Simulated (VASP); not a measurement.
Density-of-states run of YbAl$_{3}$ (part 2 of 2)

YbAl$_{3}$ (P1, 4 atoms in the cell); Kohn-Sham DFT of a periodic cell, revTPSS with D3, VASP PAW PBE potentials, recommended, 4f in core, spin-polarised (VASP 6.6.1); cutoff 520 eV, 6×6×6 k-mesh, tetrahedron occupations, collinear spins. The structure derives from a Materials Project entry. It belongs to a series of runs on one base structure; here: atoms moved at random by about 0.15 A.

Geometry of the input (Å; fractional positions):
```
4.2921  0.0000  0.0000
0.0000  4.2921  0.0000
0.0000  0.0000  4.2921
Yb -0.0010  0.0112  -0.0130
Al 0.5119  -0.0146  0.5140
Al 0.5379  0.4859  -0.0137
Al -0.0106  0.5009  0.5195
```

Parts of OUTCAR, continued
```
 Free energy of the ion-electron system (eV)
  ---------------------------------------------------
  ext. energy  EPLUGINS =         0.00000000
  ---------------------------------------------------
  free energy    TOTEN  =        17.73906415 eV

  energy without entropy =       17.73906415  energy(sigma->0) =       17.73906415

 E-fermi :   5.2367     XC(G=0): -10.1244     alpha+bet :-12.4340

 val. band max:        5.5435685283   @ k =   0.1667  -0.1667   0.1667
 cond. band min:       4.9402408726   @ k =   0.1667   0.0000   0.0000
 fundamental gap:     -0.6033276556
 Fermi energy:         5.2366744003

 spin component 1

 k-point     1 :       0.0000    0.0000    0.0000
  band No.  band energies     occupation
      1     -16.3187      1.00000
      2     -16.2976      1.00000
      3     -16.2955      1.00000
      4      -3.8323      1.00000
      5       2.9654      1.00000
      6       3.0437      1.00000
      7       4.0724      1.00000
      8       4.1038      1.00427
      9       4.1606      1.22336
     10       6.9312      0.00000
     11       8.4713      0.00000
     12       8.5230      0.00000
     13       8.6050      0.00000

 k-point     2 :       0.1667    0.0000    0.0000
  band No.  band energies     occupation
      1     -16.3308      1.00000
      2     -16.3031      1.00000
      3     -16.2949      1.00000
      4      -3.5763      1.00000
      5       1.7243      1.00000
      6       3.2255      1.00000
      7       4.0745      1.00000
      8       4.1354      1.00503
      9       4.9402      0.44327
     10       7.7113      0.00000
     11       7.7814      0.00000
     12       7.9584      0.00000
     13       8.4897      0.00000

 k-point     3 :       0.0000    0.1667    0.0000
  band No.  band energies     occupation
      1     -16.3346      1.00000
      2     -16.3000      1.00000
      3     -16.2944      1.00000
      4      -3.5737      1.00000
      5       1.6959      1.00000
      6       3.2599      1.00000
      7       4.0970      1.00000
      8       4.1694      1.00445
      9       4.8749      0.51360
     10       7.6337      0.00000
     11       7.7705      0.00000
     12       8.0515      0.00000
     13       8.4477      0.00000

 k-point     4 :       0.0000    0.0000    0.1667
  band No.  band energies     occupation
      1     -16.3194      1.00000
      2     -16.3146      1.00000
      3     -16.2947      1.00000
      4      -3.5763      1.00000
      5       1.7268      1.00000
      6       3.1835      1.00000
      7       4.0920      1.00000
      8       4.1548      1.00404
      9       4.9485      0.42576
     10       7.7032      0.00000
     11       7.7959      0.00000
     12       7.9736      0.00000
     13       8.4490      0.00000

 k-point     5 :       0.3333    0.0000    0.0000
  band No.  band energies     occupation
      1     -16.3680      1.00000
      2     -16.3029      1.00000
      3     -16.2915      1.00000
      4      -2.8453      1.00000
      5      -0.0063      1.00000
      6       3.8272      1.00000
      7       4.1098      1.00000
      8       4.1659      1.00652
      9       6.1121     -0.03168
     10       6.6457      0.00000
     11       7.0513      0.00000
     12       7.1243      0.00000
     13       9.1175      0.00000

 [... the levels of 18 k-points are left out ...]

 k-point    24 :      -0.1667    0.0000    0.3333
  band No.  band energies     occupation
      1     -16.3548      1.00000
      2     -16.3243      1.00000
      3     -16.2977      1.00000
      4      -2.6171      1.00000
      5       0.1892      1.00000
      6       2.3897      1.00000
      7       4.2642      1.00000
      8       4.4503      1.00286
      9       5.7398     -0.01612
     10       6.5505      0.00000
     11       7.2370      0.00000
     12       8.0827      0.00000
     13       9.4152      0.00000

 [... further k-points ...]

 spin component 2

 k-point     1 :       0.0000    0.0000    0.0000
  band No.  band energies     occupation
      1     -16.3189      1.00000
      2     -16.2978      1.00000
      3     -16.2957      1.00000
      4      -3.8323      1.00000
      5       2.9654      1.00000
      6       3.0437      1.00000
      7       4.0724      1.00000
      8       4.1038      1.00427
      9       4.1606      1.22336
     10       6.9312      0.00000
     11       8.4713      0.00000
     12       8.5230      0.00000
     13       8.6050      0.00000

 k-point     2 :       0.1667    0.0000    0.0000
  band No.  band energies     occupation
      1     -16.3310      1.00000
      2     -16.3033      1.00000
      3     -16.2951      1.00000
      4      -3.5763      1.00000
      5       1.7243      1.00000
      6       3.2255      1.00000
      7       4.0745      1.00000
      8       4.1354      1.00503
      9       4.9402      0.44327
     10       7.7113      0.00000
     11       7.7814      0.00000
     12       7.9584      0.00000
     13       8.4897      0.00000

 k-point     3 :       0.0000    0.1667    0.0000
  band No.  band energies     occupation
      1     -16.3348      1.00000
      2     -16.3002      1.00000
      3     -16.2946      1.00000
      4      -3.5737      1.00000
      5       1.6959      1.00000
      6       3.2599      1.00000
      7       4.0970      1.00000
      8       4.1694      1.00445
      9       4.8749      0.51361
     10       7.6337      0.00000
     11       7.7705      0.00000
     12       8.0515      0.00000
     13       8.4477      0.00000

 k-point     4 :       0.0000    0.0000    0.1667
  band No.  band energies     occupation
      1     -16.3196      1.00000
      2     -16.3148      1.00000
      3     -16.2948      1.00000
      4      -3.5763      1.00000
      5       1.7268      1.00000
      6       3.1835      1.00000
      7       4.0920      1.00000
      8       4.1548      1.00404
      9       4.9485      0.42576
     10       7.7032      0.00000
     11       7.7959      0.00000
     12       7.9736      0.00000
     13       8.4490      0.00000

 k-point     5 :       0.3333    0.0000    0.0000
  band No.  band energies     occupation
      1     -16.3681      1.00000
      2     -16.3031      1.00000
      3     -16.2916      1.00000
      4      -2.8453      1.00000
      5      -0.0063      1.00000
      6       3.8272      1.00000
      7       4.1098      1.00000
      8       4.1659      1.00652
      9       6.1121     -0.03168
     10       6.6457      0.00000
     11       7.0513      0.00000
     12       7.1243      0.00000
     13       9.1175      0.00000

 [... the levels of 18 k-points are left out ...]

 k-point    24 :      -0.1667    0.0000    0.3333
  band No.  band energies     occupation
      1     -16.3549      1.00000
      2     -16.3244      1.00000
      3     -16.2978      1.00000
      4      -2.6171      1.00000
      5       0.1892      1.00000
      6       2.3897      1.00000
      7       4.2641      1.00000
      8       4.4503      1.00286
      9       5.7398     -0.01612
     10       6.5505      0.00000
     11       7.2370      0.00000
     12       8.0827      0.00000
     13       9.4152      0.00000

 [... further k-points ...]

------------------------ aborting loop because EDIFF is reached ----------------------------------------

 Edisp (eV)   -1.34877

 E8    (eV) :    -1.0680

  FORCE on cell =-STRESS in cart. coord.  units (eV):
  Direction    XX          YY          ZZ          XY          YZ          ZX
  --------------------------------------------------------------------------------------
  -------------------------------------------------------------------------------------
  Total      -2.28510    -2.54018    -2.49792    -0.35623    -0.12679    -0.24193
  in kB     -46.30274   -51.47137   -50.61512    -7.21824    -2.56909    -4.90226
  external pressure =      -49.46 kB  Pullay stress =        0.00 kB

 VOLUME and BASIS-vectors are now :
 -----------------------------------------------------------------------------
  energy-cutoff  :      520.00
  volume of cell :       79.07
      direct lattice vectors                 reciprocal lattice vectors
     4.292100000  0.000000000  0.000000000     0.232986184  0.000000000  0.000000000
     0.000000000  4.292100000  0.000000000     0.000000000  0.232986184  0.000000000
     0.000000000  0.000000000  4.292100000     0.000000000  0.000000000  0.232986184

 POSITION                                       TOTAL-FORCE (eV/Angst)
 -----------------------------------------------------------------------------------
      4.28778      0.04791      4.23638         0.802515     -0.661010      0.918913
      2.19693      4.22931      2.20614        -0.291974      0.114968     -0.475430
      2.30864      2.08538      4.23351        -0.732050      0.413140      0.176667
      4.24657      2.15008      2.22972         0.221509      0.132902     -0.620151
 -----------------------------------------------------------------------------------
    total drift:                               -0.000013      0.000017     -0.000016

  FREE ENERGIE OF THE ION-ELECTRON SYSTEM (eV)
  ---------------------------------------------------
  free  energy   TOTEN  =        16.3902960422 eV

  energy  without entropy=       16.3902960422  energy(sigma->0) =       16.39029604

 total charge

# of ion       s       p       d       tot
------------------------------------------
    1        0.365   6.671   0.974   8.011
    2        0.456   0.332   0.000   0.788
    3        0.458   0.336   0.000   0.795
    4        0.457   0.336   0.000   0.793
--------------------------------------------------
tot          1.737   7.676   0.974  10.387

 magnetization (x)

# of ion       s       p       d       tot
------------------------------------------
    1       -0.000   0.000  -0.000  -0.000
    2       -0.000  -0.000   0.000  -0.000
    3       -0.000   0.000   0.000  -0.000
    4       -0.000   0.000   0.000  -0.000
--------------------------------------------------
tot         -0.000   0.000  -0.000  -0.000
```

CONTCAR
```
YbAl3
   1.00000000000000
     4.2920999999999996    0.0000000000000000    0.0000000000000000
     0.0000000000000000    4.2920999999999996    0.0000000000000000
     0.0000000000000000    0.0000000000000000    4.2920999999999996
  Yb              Al
     1     3
Direct
     0.9989929999999987    0.0111619999999988    0.9870170000000016
     0.5118539999999996    0.9853710000000007    0.5140000000000029
     0.5378809999999987    0.4858649999999969    0.9863489999999970
     0.9893929999999997    0.5009390000000025    0.5194929999999971

  0.00000000E+00  0.00000000E+00  0.00000000E+00
  0.00000000E+00  0.00000000E+00  0.00000000E+00
  0.00000000E+00  0.00000000E+00  0.00000000E+00
  0.00000000E+00  0.00000000E+00  0.00000000E+00
```

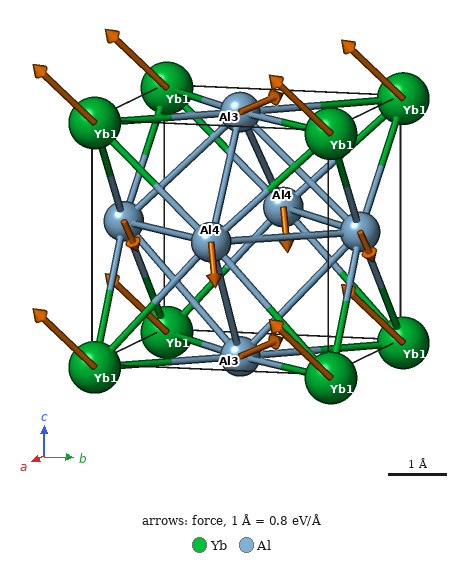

Forces on the atoms as orange arrows (ball-and-stick view of the cell of the calculation, seen slightly off an axis; atoms are numbered from 1 in the order of the input). The largest act on Yb1 (1.39 eV/Å); Al3 (0.86 eV/Å); Al4 (0.67 eV/Å); Al2 (0.57 eV/Å). The geometry is not a stationary point of this energy.

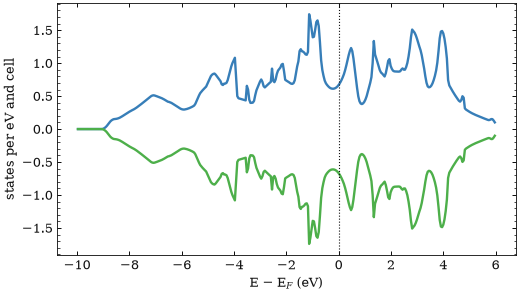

Density of states from the levels on the mesh of the run, whose fine structure reflects that mesh, with energies from the Fermi level of the run (spin down drawn downwards). At the top of the window the curve may fall because the computed bands end.

Summary

```csv
quantity,value
outcome,converged
space group (tolerance 0.01 Å),P1 (1)
electrons treated,17
free energy,16.3903 eV
dispersion energy,−1.3488 eV
Fermi energy of the self-consistent step,5.237 eV
gap on the k-point mesh,none (metallic)
net moment of the cell,0.00 μB
pressure,−4.95 GPa
largest force (length of the vector),1.388 eV/Å
wall time,3.4 min
peak memory,0.37 GiB
```

Hardware used: one MPI rank of Intel Xeon 6975P-C (Granite Rapids). The host was shared with other jobs.
